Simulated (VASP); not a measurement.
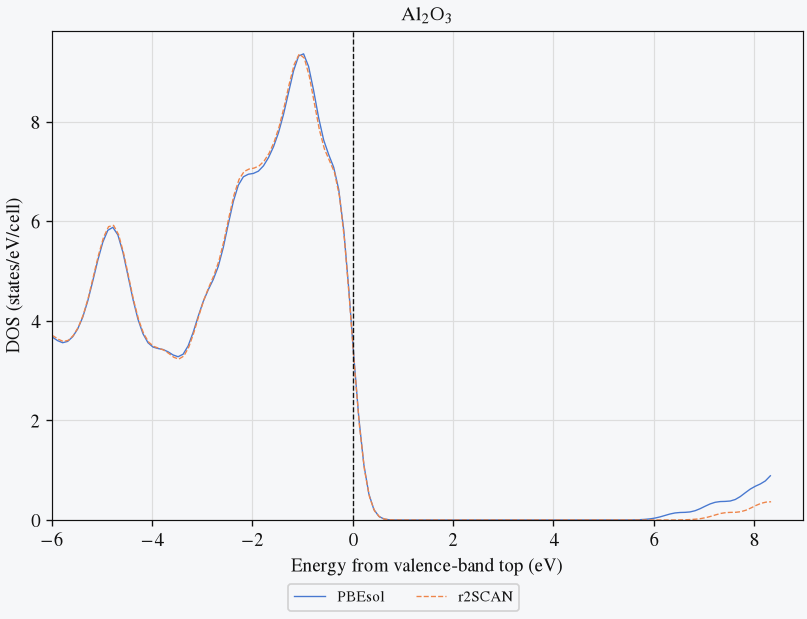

Total densities of states of Al2O3, space group R-3 (No. 148), 10 atoms in the primitive cell (a = 4.798 Å, c = 13.388 Å (hexagonal axes)), by two methods on the same cell. The DOS curves are built from the levels of the k mesh with Gaussians 0.55 eV wide, which also blur the band edges; ripples of that width can come from the mesh. Each is counted from its own valence-band top.

**What changes from one method to the other?**

PBEsol gives a gap of 5.96 eV and r2SCAN gives a gap of 6.94 eV.

Settings. PBEsol: VASP PAW PBE potentials, release 64 (Al, O), no spin polarisation, no spin-orbit coupling, 7×7×7 k mesh, 520 eV cutoff, Fermi-Dirac smearing of 0.05 eV (VASP). r2SCAN: VASP PAW PBE potentials, release 64 (Al, O), no spin polarisation, no spin-orbit coupling, 7×7×7 k mesh, 520 eV cutoff, Fermi-Dirac smearing of 0.05 eV (VASP 6.6.1).

Gaps are the smallest over all k points computed. The PAW data sets were made with another functional. LDA, GGA and most meta-GGA functionals understate gaps. The usual form of Al2O3 is corundum.

Wall time of the runs with 10 atoms in the input: PBEsol band structure, 4.4 min on one MPI rank of Intel Xeon 6975P-C (Granite Rapids); r2SCAN band structure, 17 min on one MPI rank of Intel Xeon Platinum 8488C (Sapphire Rapids). The times give a sense of scale, and aren't a controlled comparison. The hosts were shared with other jobs.
